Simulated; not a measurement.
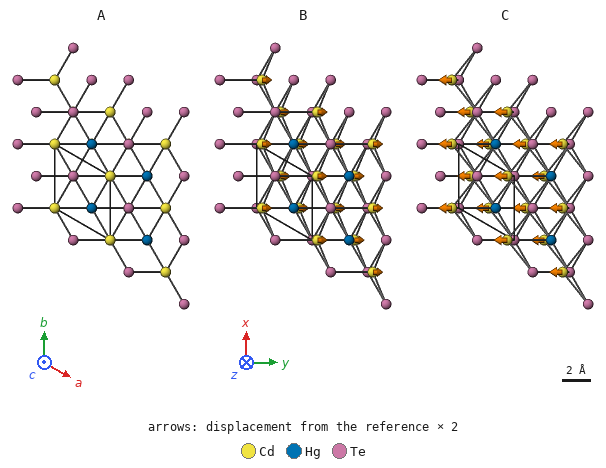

Energy scan for crystalline CdHgTe$_{2}$ (R3m), in which the whole Cd sublattice is shifted rigidly, along Cartesian [0 1 0], all else fixed. Style: ball-and-stick. Shown: the conventional cell (3 times the calculation's cell), repeated 2 × 2 × 1 with one cell outlined, along the c axis. Orange arrows: displacements from the reference. Lengths and directions refer to the drawn axes.

Method: DFT PBEsol, scalar-relativistic, plane waves, PAW. (plane-wave cutoff 420 eV; k-point mesh 12 × 12 × 12; occupations gaussian; smearing width 0.15 eV; no spin polarisation). Energies (free energies at the smearing named) are counted from the relaxed crystal.

Order these geometries by energy, lowest first.

Answer. Lowest first: A (the displacement 0.00 Å, 0 meV/cell), B (the displacement 0.375 Å, 224 meV/cell), C (the displacement −0.50 Å, 912 meV/cell). Over the whole scan: the lowest computed point lies at the displacement 0.00 Å (0 meV/cell). At the ends of the scan the energy is 912 meV/cell (−0.50 Å) and 224 meV/cell (0.375 Å). At the highest point the shortest interatomic distance is 2.34 Å, against 2.81 Å in the reference. The distortion takes the space group from R3m to Cm.

Cost: 5 of the runs behind this (PBEsol single point; inputs of 4 atoms) took 25 to 64 s of wall time each (median 64 s), on one thread of AMD EPYC 9R45 (Zen 5). Launch command: `dft run input.yaml --threads 1 --pin off --max-ram 2560MiB --backend cpu --events-out ev --progress --plain --runs-dir out`. The hosts were shared, so the times are rough. The program was a development build.
